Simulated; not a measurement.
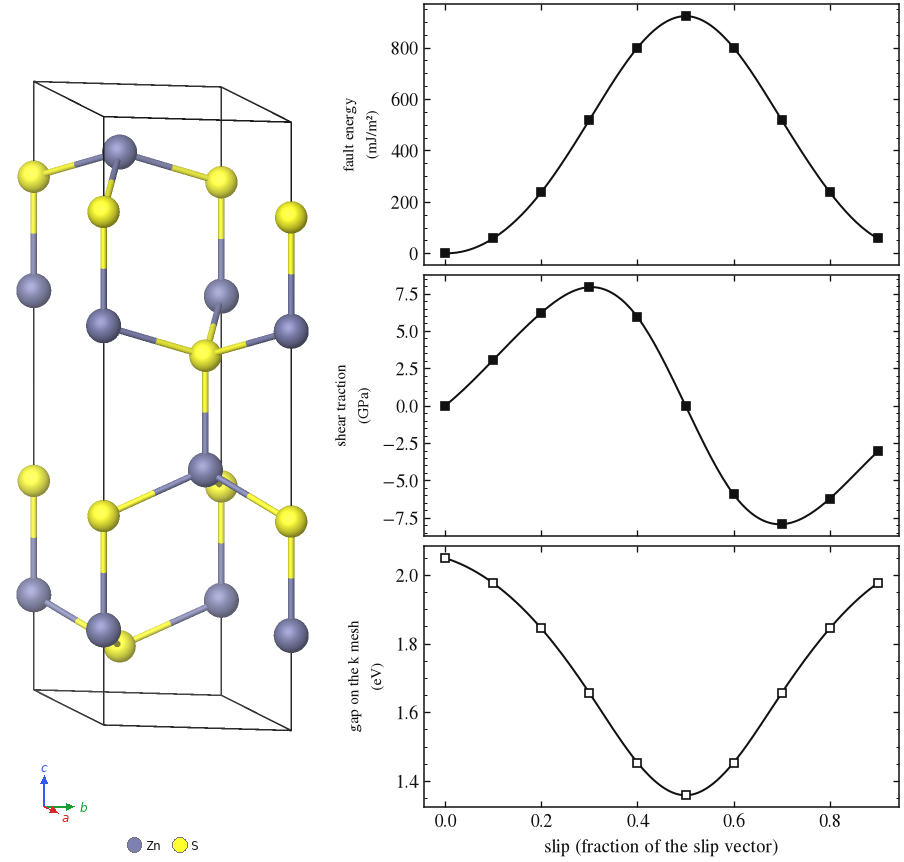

Figure. Fault energy, shear traction and gap on the k mesh against slip for ZnS, space group P6_3mc (No. 186). The cell is drawn beside the plot.

The points at slip 0.6, 0.7, 0.8 and 0.9 follow from computed ones by symmetry.

The highest fault energy among the points, a lower bound to the barrier to rigid slip along this vector, is 922 mJ/m² at slip 0.5; no local minimum, hence no metastable fault, shows among the points. The shear traction goes from 0.00 GPa at slip 0.0 to −3.06 GPa at 0.9, not monotonically, with a high of 7.93 GPa at 0.3 and a low of −7.93 GPa at 0.7. The gap on the k mesh stays open and runs from 2.049 eV at slip 0.0 to 1.976 eV at 0.9, with its least value, 1.358 eV, at 0.5. The spacing at cut is 2.36 Å.

Method: rigid slide of a crystal across a plane by tilting cell vector c, one fault a cell, unrelaxed, by plane-wave density functional theory with PAW datasets, free energies less that of the undisturbed cell; scalar-relativistic. Level: PBE, no spin polarisation.

```tsv
setting	value
wave cutoff	420 eV
k mesh	8×8×2
occupations	Gaussian
smearing width	0.05 eV
k shift	(0, 0, 0) (mesh steps)
start	relaxed
height of the cut	0 (fraction of cell vector c)
slip vector	(1, 0) (multiples of cell vectors a and b)
```

The given structure:
```yaml
crystal:
  lattice:
    - [-3.84672, 0.00000, 0.00000]
    - [-1.92336, -3.33136, 0.00000]
    - [0.00000, 0.00000, 12.59023]
  atoms:
    - { symbol: Zn, position: [0.00000, 0.00000, 0.65625] }
    - { symbol: Zn, position: [0.00000, 0.00000, 0.15625] }
    - { symbol: Zn, position: [0.33333, 0.33333, 0.90622] }
    - { symbol: Zn, position: [0.66667, 0.66667, 0.40622] }
    - { symbol: S, position: [0.00000, 0.00000, 0.84349] }
    - { symbol: S, position: [0.00000, 0.00000, 0.34349] }
    - { symbol: S, position: [0.33333, 0.33333, 0.09384] }
    - { symbol: S, position: [0.66667, 0.66667, 0.59384] }
```

Run times: 6 of the runs behind this (PBE single point; inputs of 8 atoms) took 8.2 to 24 s of wall time each (median 20 s), on 2 threads of Intel Xeon Platinum 8259CL (Skylake/Cascade Lake). Launch command: `dft run input.yaml --threads 2 --pin off --max-ram 5120MiB --backend cpu --events-out ev --progress --plain --runs-dir out`. The hosts were shared with other jobs. The program was a development build.
